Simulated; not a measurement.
## Electronic structure of HfO₂ in real space

```
Hf O
1.0
     4.71710    4.71710    0.00000
    -4.95950    4.95950    0.00000
     0.00000    0.00000    3.21999
Hf O
4 8
Direct
  0.00000 0.00000 0.00000
  0.50000 0.50000 0.00000
  0.00000 0.50000 0.50000
  0.50000 0.00000 0.50000
  0.00000 0.80458 0.50000
  0.50000 0.30458 0.50000
  0.30614 0.00000 0.00000
  0.80614 0.50000 0.00000
  0.19386 0.50000 0.00000
  0.69386 0.00000 0.00000
  0.00000 0.19542 0.50000
  0.50000 0.69542 0.50000
```

Space group Cmmm; a cell that goes back to a database of computed crystals (as listed there, or changed since), not necessarily the ambient phase; started from the database structure prototype, which need not be the ambient phase; changed on purpose from its base cell (shear xy strain -5.0%); computed pressure about 6 GPa in this cell.

The calculation used DFT, PBE, plane waves, PAW.

In a PAW calculation such maps are meaningful between the atoms, not at the nuclei.

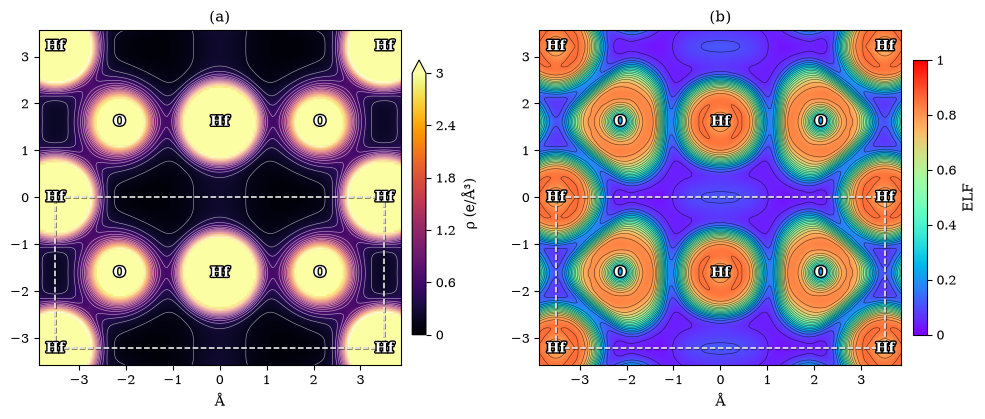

Figure 1. (a) valence electron density; (b) electron localisation function on the (100) plane of the conventional cell.

What do the fields say about this system?

The plane passes through Hf and O nuclei. Hf–Hf (3.22 Å): ρ is about 0.2 e/Å³ halfway; the ELF is about 0.10 at the midpoint; no localised pair shows between them. Hf–O (2.11 Å): the density is about 0.71 e/Å³ at the midpoint; the ELF peaks at about 0.80 in the valence shell of O, 0.6 Å from its nucleus, and drops to about 0.20 between the two atoms (no localised pair shows between them). Between the atoms the lowest density in this plane is 0.05 e/Å³. The features right at Hf lie inside the PAW spheres, where the map follows smoothed inner orbitals and isn't to be read closely.

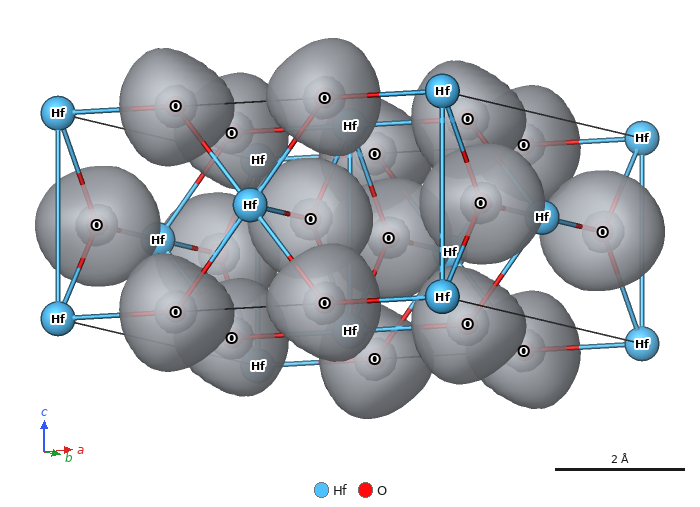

Figure 2. Isosurface of the ELF at 0.65 (grey), seen at an oblique angle. Core shells and regions of very low density are left out. Sticks mark near contacts.

What do the ELF domains correspond to?

The surface consists of eight regions wrapped around O (the valence shell of each), counted in one cell of 12 atoms. Any copies at cell faces, edges or corners count once. Along the contacts the grid gives the following. Hf–O (2.04 Å): the ELF peaks at about 0.85 in the valence shell of O, 0.6 Å from its nucleus, and drops to about 0.20 between the two atoms (no localised pair shows between them).

Does the calculation give a band gap?

It is gapped, with a Kohn–Sham gap of 4.0 eV on the k-point mesh, an upper bound to the gap of this method.

The PBE single point behind this (6 atoms in its input) took 1.4 s of wall time on 4 threads of AMD EPYC 9R45 (Zen 5), with a peak memory of 0.53 GiB. The command was `dft run input.yaml --threads 4 --pin off --max-ram 4608MiB --backend cpu --events-out ev --progress --plain --runs-dir out`. The host was shared, and the program was a development build.
